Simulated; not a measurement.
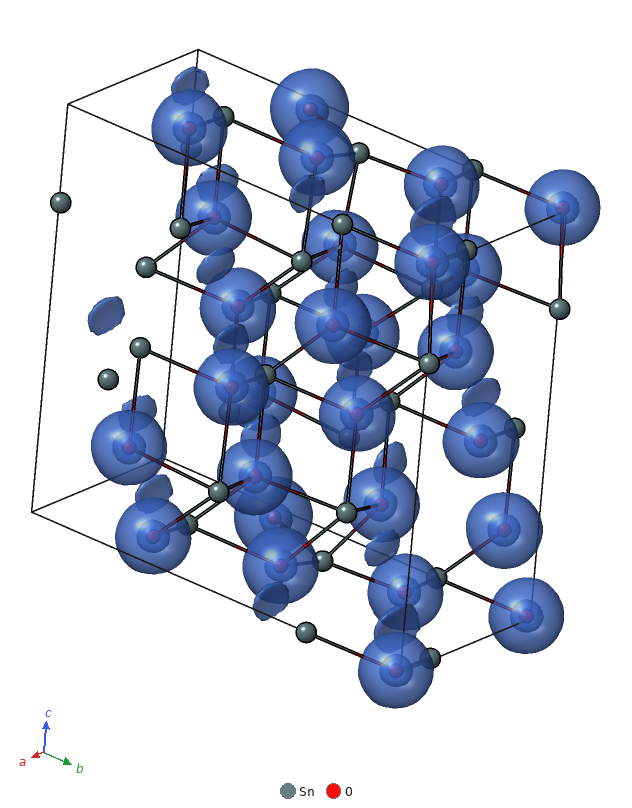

Sn16O17 (cell with a defect). Isosurface of the electron localisation function at 0.7 (blue), seen slightly off an axis. Core shells and regions of very low density are left out. Sticks mark near contacts.

All numbers below come from an electronic-structure code, DFT PBE+D3(BJ), scalar-relativistic, plane waves, PAW.

### Where are the electrons localised?

At this value the surface marks out 15 lobes on Sn, pointing away from the bonds (lone pairs) and 17 regions wrapped around O (the valence shell of each), counted in one cell of 33 atoms. Regions shared between cells count once.

Values along some short contacts:
Sn–O (1.94 Å): the ELF peaks at about 0.75 in the valence shell of O, 0.6 Å from its nucleus, and is about 0.30 at the midpoint: no shared electron pair shows on this line. Sn–O (2.07 Å): the ELF peaks at about 0.80 in the valence shell of O, 0.6 Å from its nucleus, and is about 0.25 at the midpoint (no shared electron pair shows on this line).

Timing: the PBE+D3(BJ) relaxation behind this (33 atoms in its input) took 19 min (wall time) on 8 threads of Intel Xeon Platinum 8375C (Ice Lake), with a peak memory of 5.3 GiB. The host was shared, so the time is rough. The program was a development build.
